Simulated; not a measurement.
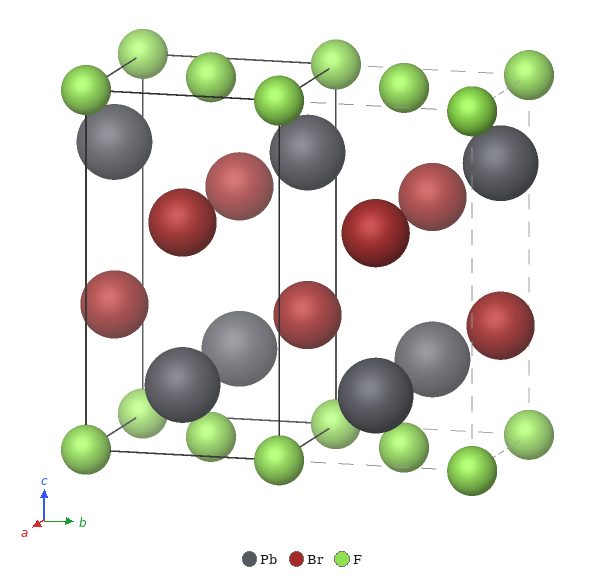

Drawn in the spheres-only manner and seen slightly off an axis. A block of 1×2×1 cells is shown, with one conventional unit cell in solid outline.

PbBrF, space group P4/nmm (No. 129), a = 4.19 Å, b = 4.19 Å, c = 7.62 Å, α = 90.00°, β = 90.00°, γ = 90.00°.

The calculation used DFT PBE+D3(BJ), scalar-relativistic, plane waves, PAW, with a kinetic-energy cutoff of 420 eV, a 6×6×4 k-point mesh, Gaussian smearing of 0.02 eV, no spin polarisation.

Is the electronic structure metallic or gapped?

Answer. A semiconductor at this level, with a gap of 2.63 eV on the k-mesh (the true edges may lie between mesh points, so the gap can be somewhat smaller).

Origin of the cell: a structure as deposited in the Crystallography Open Database. The structure drawn was relaxed with DFT PBE+D3(BJ), scalar-relativistic, plane waves, PAW.

Run time: a run of the PBE+D3(BJ) cell relaxation behind this (6 atoms in its input) needed 34 s of wall time on 2 threads of Arm Neoverse N1, with a peak memory of 0.46 GiB. The host was shared, and the program was a development build.
